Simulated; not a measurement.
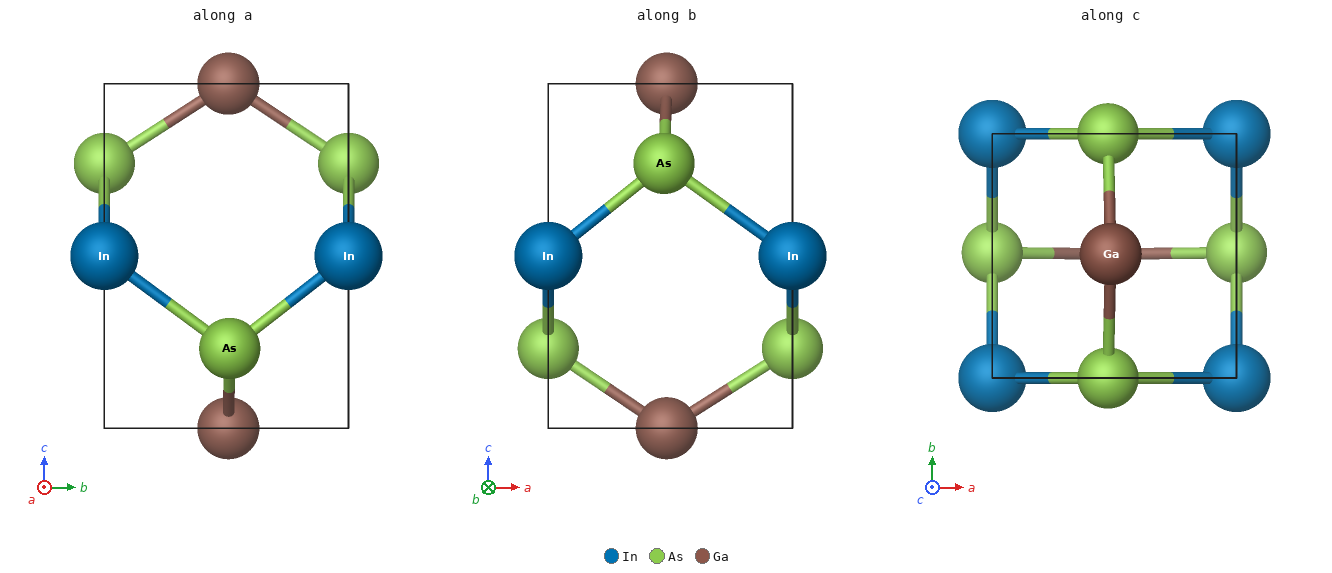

This ball-and-stick model is shown along the a axis, along the b axis and along the c axis. The unit cell is drawn as a box.

Lattice: a = 4.225 Å, b = 4.225 Å, c = 5.962 Å, α = 90.00°, β = 90.00°, γ = 90.00°.

> Find the formula by counting the atoms in the cell.

InGaAs₂. The cell holds 1 In, 1 Ga, 2 As, counting shared atoms by their share.

> What kind of network do the bonds form?

The bonds build a three-dimensional framework.

The initial geometry was a structure listed in the Materials Project. The cell was then strained or its atoms displaced on purpose. It was the input of a calculation with the program.

At this level of theory the run's own cell isn't at rest (force components up to 0.9 eV/Å), so its distances can differ from those at equilibrium, the more so the softer the solid.

The r2SCAN single point behind this (4 atoms in its input) took 58 s of wall time on 2 threads of Intel Xeon Platinum 8259CL (Skylake/Cascade Lake), with a peak memory of 1.1 GiB. The host was shared, so the time is rough. The program was a development build.
